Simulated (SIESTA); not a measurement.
**A series of single points on BaZn₂As₂**

System: BaZn₂As₂ (5 atoms in the cell).
Method: Kohn-Sham DFT of a periodic cell, LDA, PseudoDojo 0.4 standard, converted to PSML, no spin polarisation (SIESTA 5.4.2).

The 7 runs differ only in the geometry, by an even scaling of the cell at fixed fractional positions. The structure derives from a Materials Project entry.

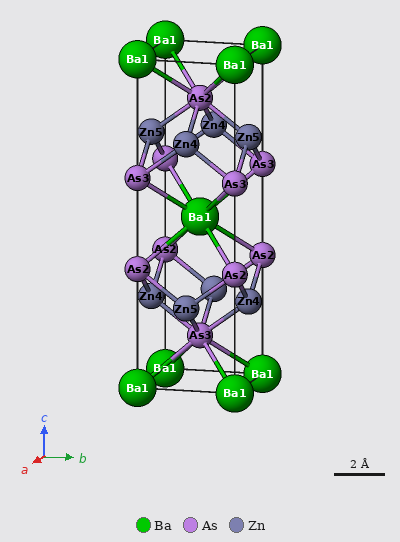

Figure 1. The structure of run 4 (ball-and-stick view of the cell 2 times as large as that of the calculation, set on its symmetry axes, seen slightly off an axis; atoms are numbered from 1 in the order of the input). An atom can appear more than once, as a periodic image.

**Input of run 4**
```
SystemName                      BaZn2As2
SystemLabel                     BaZn2As2
NumberOfSpecies                 3
NumberOfAtoms                   5
%block ChemicalSpeciesLabel
  1  56 Ba
  2  33 As
  3  30 Zn
%endblock ChemicalSpeciesLabel

LatticeConstant                 1.0 Ang
%block LatticeVectors
    -2.0537858606     2.0537858606     6.8109733398
     2.0537858606    -2.0537858606     6.8109733398
     2.0537858606     2.0537858606    -6.8109733398
%endblock LatticeVectors
AtomicCoordinatesFormat         Fractional
%block AtomicCoordinatesAndAtomicSpecies
     0.0000000000     0.0000000000     0.0000000000  1  Ba
     0.3613891200     0.3613891200     0.0000000000  2  As
     0.6386108800     0.6386108800     0.0000000000  2  As
     0.2500000000     0.7500000000     0.5000000000  3  Zn
     0.7500000000     0.2500000000     0.5000000000  3  Zn
%endblock AtomicCoordinatesAndAtomicSpecies

%block kgrid.MonkhorstPack
    7   0   0  0.0
    0   7   0  0.0
    0   0   7  0.0
%endblock kgrid.MonkhorstPack
XC.Functional                   LDA
XC.Authors                      PW92
PAO.BasisSize                   DZP
PAO.EnergyShift                 0.003 Ry
Mesh.Cutoff                     800 Ry
OccupationFunction              FD
ElectronicTemperature           0.05 eV
MaxSCFIterations                120
SCF.MustConverge                false
SCF.Mixer.Method                Pulay
SCF.Mixer.Weight                0.25
SCF.Mixer.History               8
SCF.DM.Tolerance                5.0e-05
SCF.H.Tolerance                 1.0e-03 eV
WriteForces                     true
Charge.Mulliken                 end
%block PAO.Basis
  Ba 5
  n=5 0 2
    4.404 0.000
  n=6 0 2
    9.500 0.000
  n=5 1 2
    5.254 0.000
  n=6 1 1
    9.500
  n=5 2 1
    7.000
  As 4
  n=4 0 2
    5.501 0.000
  n=4 1 2
    7.297 0.000
  n=3 2 2
    2.890 0.000
  n=4 2 1
    7.297
  Zn 5
  n=3 0 2
    2.281 0.000
  n=4 0 2
    6.292 0.000
  n=3 1 2
    2.537 0.000
  n=4 1 1
    6.292
  n=3 2 2
    4.164 0.000
%endblock PAO.Basis
```

Command:
```bash
siesta BaZn2As2.fdf > BaZn2As2.out 2>&1
```

Lattice vectors (Å) and fractional positions of run 4:
```
  -2.053786    2.053786    6.810973
   2.053786   -2.053786    6.810973
   2.053786    2.053786   -6.810973
Ba  0.000000  0.000000  0.000000
As  0.361389  0.361389  0.000000
As  0.638611  0.638611 -0.000000
Zn  0.250000  0.750000  0.500000
Zn  0.750000  0.250000  0.500000
```

Run 2 differs from it as follows:
```diff
-    -2.0537858606     2.0537858606     6.8109733398
-     2.0537858606    -2.0537858606     6.8109733398
-     2.0537858606     2.0537858606    -6.8109733398
+    -2.0260285950     2.0260285950     6.7189218754
+     2.0260285950    -2.0260285950     6.7189218754
+     2.0260285950     2.0260285950    -6.7189218754
```

**Results, with one run withheld**

| run | volume per atom (Å³) | free energy per atom, from the lowest run given (meV) | pressure (GPa) |
| --- | --- | --- | --- |
| 1 | 21.604 | 0.00 | 1.19 |
| 2 | 22.064 | ? | ? |
| 3 | 22.523 | 1.72 | −1.68 |
| 4 | 22.983 | 8.32 | −2.88 |
| 5 | 23.443 | 18.15 | −3.95 |
| 6 | 23.902 | 30.93 | −4.92 |
| 7 | 24.362 | 46.32 | −5.78 |

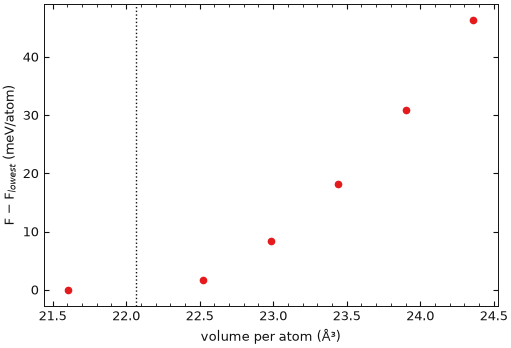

Figure 2. Free energy per atom of the runs given; the dotted line marks run 2.

Fit the runs given and predict run 2.

A cubic polynomial in V^(−2/3) (the Birch–Murnaghan form), fitted to the 6 runs given, misses them by at most 0.02 meV per atom. With x = V^(−2/3) − 0.12327 Å⁻², it reads F = 10.625 − 5586.4 x + 6.5022e+05 x² + 1.0328e+06 x³ (meV per atom). At run 2 it gives −1.19 meV per atom, and the run itself gives −1.21. The slope of the fit gives a pressure −dF/dV of −0.33 GPa there, and the run prints −0.33 GPa. The fit has its minimum at 21.959 Å³ per atom, where V d²F/dV² gives 70 GPa. Cell shape and fractional positions are held, so this is the stiffness under even scaling; the relaxed bulk modulus wasn't computed.

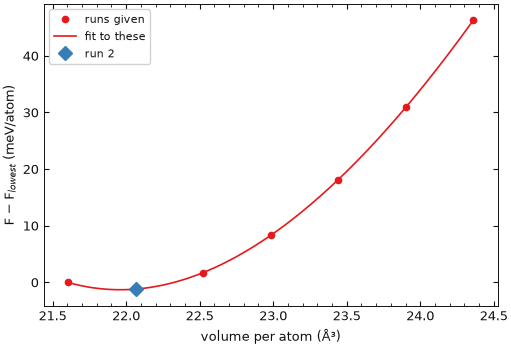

Figure 3. The fit and the withheld run.

**Some lines of the output (run 2)**
```
[...]
outcell: Cell volume (Ang**3)        :    110.3191
stepf: Fermi-Dirac step function
siesta: Etot    =    -17825.571722
siesta: FreeEng =    -17825.598639
        iscf     Eharris(eV)        E_KS(eV)     FreeEng(eV)     dDmax    Ef(eV) dHmax(eV)
siesta: E_KS(eV) =           -17904.6924
siesta: E_KS - E_eggbox =    -17904.6924
siesta: Etot    =    -17904.692370
siesta: FreeEng =    -17904.695539
siesta:         Fermi =      -4.008617
siesta: Cell volume =        110.319103 Ang**3
    Orbital volume contribution        =           4.949503 eV
```

Notes: Points of doubt noted for this run: mulliken charges of long orbitals; valence orbitals made in semicore potential. With a small basis of atomic orbitals these values can differ much from converged plane-wave results.

Run times: 7 timed runs behind this (LDA single point; inputs of 5 atoms) took 2.6 to 5.6 min of wall time each (median 3 min), on one thread of AMD EPYC 7R43 (Zen 3). The hosts were shared with other jobs, which can slow a run.
